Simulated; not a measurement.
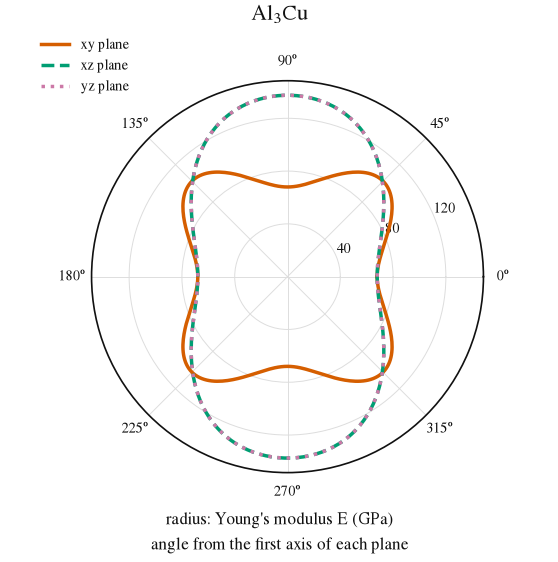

The plot gives the computed Young's modulus as a function of direction in the xy, xz and yz planes for Al₃Cu, space group P4/mmm (No. 123).

Starting cell:
```
CELL_PARAMETERS angstrom
2.80960 0.00000 0.00000
0.00000 2.80960 0.00000
0.00000 0.00000 7.64462
ATOMIC_POSITIONS crystal
Al 0.00000 0.00000 0.50000
Al 0.50000 0.50000 0.22347
Al 0.50000 0.50000 0.77653
Cu 0.00000 0.00000 0.00000
```

Method: elastic stress-strain coefficients at zero temperature from small strains of the given cell, Voigt order xx yy zz yz xz xy, Cartesian axes of the cell vectors; plane waves with PAW datasets, Γ-centred k mesh. Level: PBE, no spin polarisation.

wave cutoff 420 eV; k mesh 16×16×6; occupations Fermi–Dirac; smearing width 0.15 eV; ions clamped; strain amplitude 0.005.

Between which limits does E lie over all directions?

Answer. Over all directions E runs from 68 to 137 GPa, a ratio of 2.0.

What is E along the Cartesian axes and along their diagonal?

Answer. E is 68 GPa along x, 68 GPa along y and 137 GPa along z, and 111 GPa along the body diagonal x + y + z.

Limits of the calculation: metal sensitive to the k mesh.

Timing: the PBE elastic-constant run behind this (4 atoms in its input) took 2.1 min (wall time) on one thread of AMD EPYC 7R43 (Zen 3), with a peak memory of 0.74 GiB. Launch command: `dft run input.yaml --threads 1 --pin off --max-ram 3072MiB --backend cpu --events-out ev --progress --plain --runs-dir out`. The host was shared with other jobs. The program was a development build.
